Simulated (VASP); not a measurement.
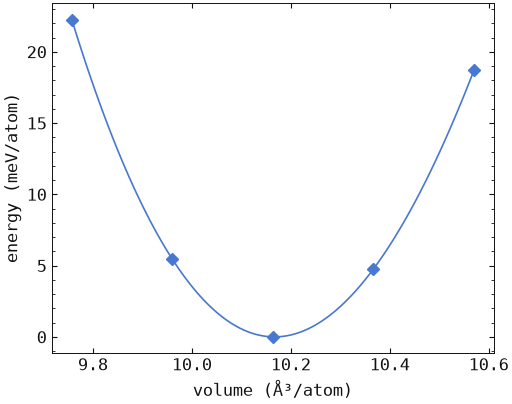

The plot gives the computed energy against volume.

Computed with VASP 6.6.1: plane-wave DFT, no spin polarisation; energies at scaled volumes of the given cell, shape and fractions fixed, counted from the fit's minimum, third-order Birch-Murnaghan fit. Level: LDA.

### For which of these solids was it computed?
A. WC, Fm-3m (No. 225)
B. Sb, I4/mmm (No. 139)
C. AlGaN₂, P3m1 (No. 156)

A, WC: energy from 0.00 meV/atom to 22.26 meV/atom, V0 10.17 Å³/atom, B0 402 GPa. The others give: AlGaN₂, energy from 0.01 meV/atom to 12.73 meV/atom, V0 10.69 Å³/atom, B0 207 GPa; Sb, energy from 0.00 meV/atom to 10.03 meV/atom, V0 26.08 Å³/atom, B0 70.7 GPa.

For AlGaN₂, limits of the calculation: the atomic fractions, and in a volume scan the shape, are frozen while scaling, which makes layered, chain and framework solids too stiff.

For Sb, limits of the calculation: the atomic fractions, and in a volume scan the shape, are frozen while scaling, which makes layered, chain and framework solids too stiff.

Timing: 17 timed runs behind this (LDA equation of state) needed 4.7 to 68 s of wall time each (median 10 s), on 1 to 2 MPI ranks of Intel Xeon Platinum 8259CL (Skylake/Cascade Lake). Launch command of the longest: `mpirun -np 1 vasp_std > vasp.out`. The hosts were shared with other jobs, which can slow a run.
